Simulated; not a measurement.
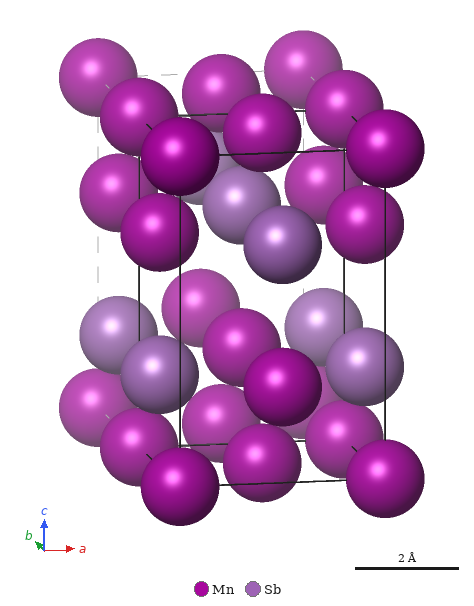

The structure above is drawn in spheres-only style and viewed slightly off an axis. The structure is repeated 1×2×1 times; solid lines mark one conventional unit cell.

Give a description of the structure.

The stoichiometry is Mn2Sb. It is primitive tetragonal, space group P4/nmm (No. 129). The cell has 6 atoms, namely 4 Mn, 2 Sb. The coordination shell of Sb holds nine Mn at about 2.7 to 2.9 Å. Mn takes two kinds of site: 2a with eight Mn and four Sb in a cuboctahedral arrangement (about 2.8 to 2.9 Å to Mn, 2.7 Å to Sb); 2c with five Sb and four Mn (about 2.8 to 2.9 Å to Sb, 2.8 Å to Mn).

The structure was taken from a structure as deposited in the Crystallography Open Database. Earlier steps of the study may have refined or changed the cell and positions. It went into a calculation with the program.

At this level of theory the cell isn't at rest (stretched, at -4 GPa), so its distances can differ from those at equilibrium, the more so the softer the solid.

Timing: the PBE single point behind this (6 atoms in its input) needed 3.4 min of wall time on one thread of Arm Neoverse V2, with a peak memory of 0.94 GiB. The host was shared, and the program was a development build.
